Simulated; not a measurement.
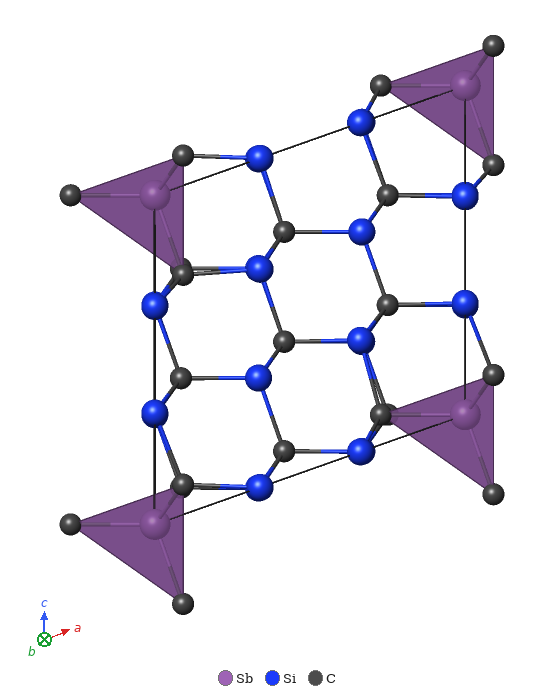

We look at a polyhedral model of the crystal along the b axis. One simulation cell is outlined, and atoms on its boundary appear in each equivalent place. A few atoms beyond the faces are included.

Cell parameters: a = 9.245 Å, b = 9.245 Å, c = 9.245 Å, α = 60.00°, β = 60.00°, γ = 60.00°.

Treated as bonds: C–Sb up to 2.79 Å, C–Si up to 2.17 Å (cut-off distances).

The composition is Si26SbC27.

Question: Which of the Bravais lattices applies?

Answer: Face-centred cubic.

Question: What are the neighbours of Sb?

Answer: Each Sb has four C in a tetrahedral arrangement at about 2.1 Å.

Question: How many neighbours does Si have, and of what kind?

Answer: Each Si has four C in a tetrahedral arrangement at about 1.9 Å.

Question: How do the bonded atoms link up through the crystal?

Answer: The bonds build a three-dimensional framework.

Question: What are the polyhedra, and do they share corners, edges or faces?

Answer: The polyhedra are SbC4 tetrahedra; they share no atoms with one another.

The structure comes from a structure as deposited in the Crystallography Open Database, repeated into a supercell with a point defect put in. The atoms were relaxed in a fixed cell with DFT, PBE, plane-wave PAW, scalar-relativistic.

At this level of theory the cell isn't at rest (compressed, at 8 GPa), so its distances can differ from those at equilibrium, the more so the softer the solid.

Timing: the run behind this (54 atoms in its input) needed 2.1 min of wall time on one thread of Intel Xeon 6975P-C (Granite Rapids), with a peak memory of 1.2 GiB. The command was `dft run input.yaml --threads 1 --pin off --max-ram 3072MiB --backend cpu --events-out ev --progress --plain --runs-dir out`. The host was shared, and the program was a development build.
